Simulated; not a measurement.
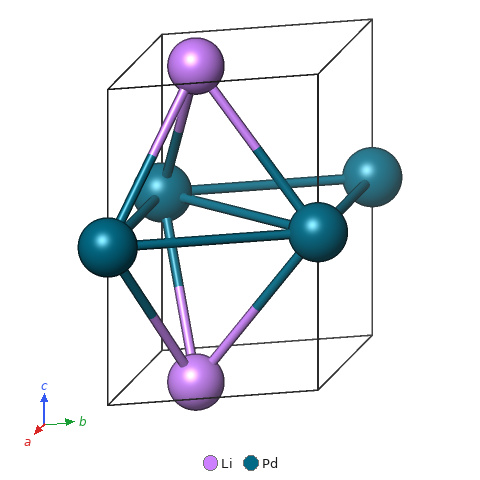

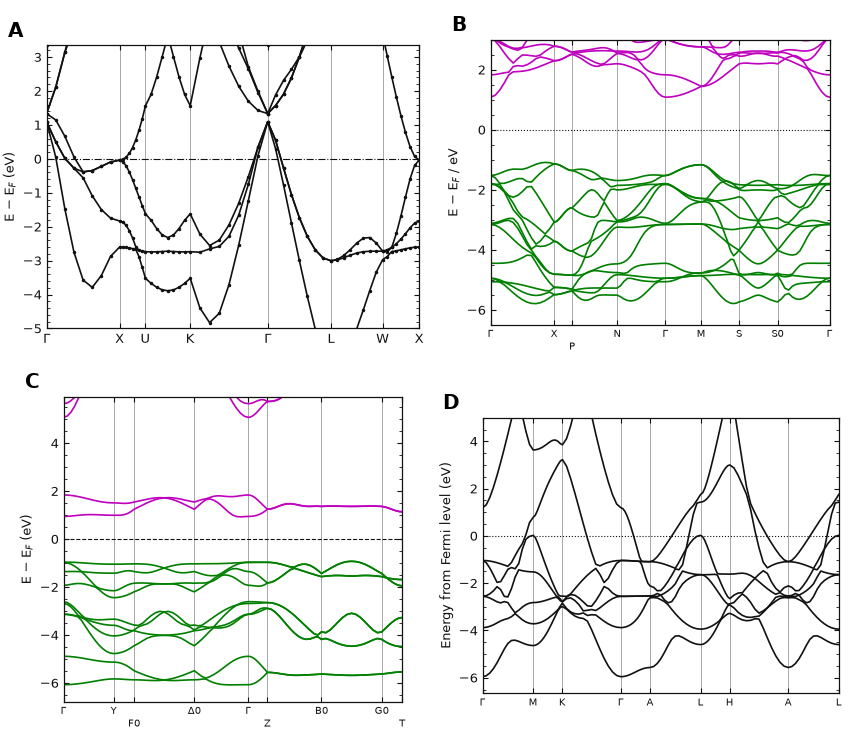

The first picture shows a structure, the second four computed band structures of different materials (energies from the Fermi level, put mid-gap where there is a gap). The structure was calculated with DFT, PBEsol, all-electron LAPW, scalar-relativistic, no spin polarisation.

### Which plot belongs to the structure shown?

D. The structure is LiPd, space group P-6m2 (No. 187), 2 atoms in the cell, and the calculation gives a metal. The others: A is HfC, space group Fm-3m, 2 atoms in the cell (PBEsol, metal); B is TiO₂, space group I4_1/amd, 6 atoms in the cell (PBE, gap 2.2 eV); C is Br, space group Cmce (No. 64), 4 atoms in the cell (PBE, gap 1.9 eV).

Timing: 4 timed runs behind this (inputs of 2 to 6 atoms) needed 17 s to 2.4 min of wall time each, on 1 to 2 threads of Arm Neoverse V1 or Arm Neoverse V2. The hosts were shared with other jobs. The program was a development build.
